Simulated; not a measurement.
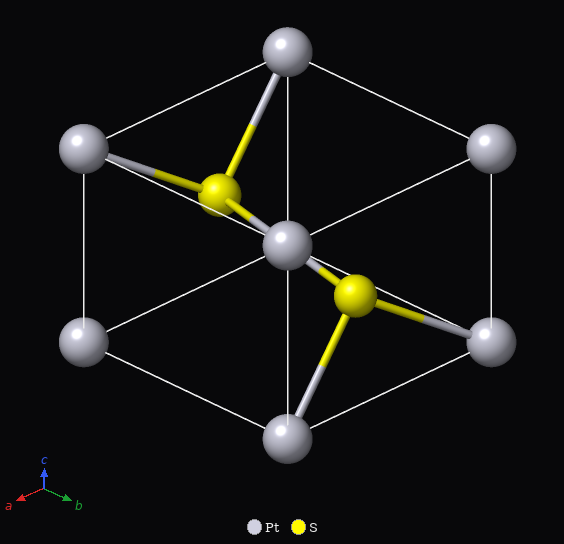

We look at a ball-and-stick model of the crystal along [111]. The parallelepiped is the conventional unit cell.

The box has a = 3.55 Å, b = 3.55 Å, c = 5.12 Å, α = 90.00°, β = 90.00°, γ = 120.00°.

The composition is PtS₂.

> Which atoms are bonded to S?

Three Pt in a trigonal pyramidal arrangement at about 2.4 Å.

> What extended units do the bonds make?

The contacts within bonding distance build PtS2 layers parallel to (001).

Starting structure: a structure as deposited in the Crystallography Open Database. Earlier steps of the study may have refined or changed the cell and positions. It went into a calculation with the program.

At this level of theory the cell isn't at rest (stretched, at -4 GPa), so its distances can differ from those at equilibrium, the more so the softer the solid.

The LDA single point behind this (3 atoms in its input) took 3.5 s of wall time on 2 threads of Arm Neoverse V1. The host was shared, so the time is rough. The program was a development build.
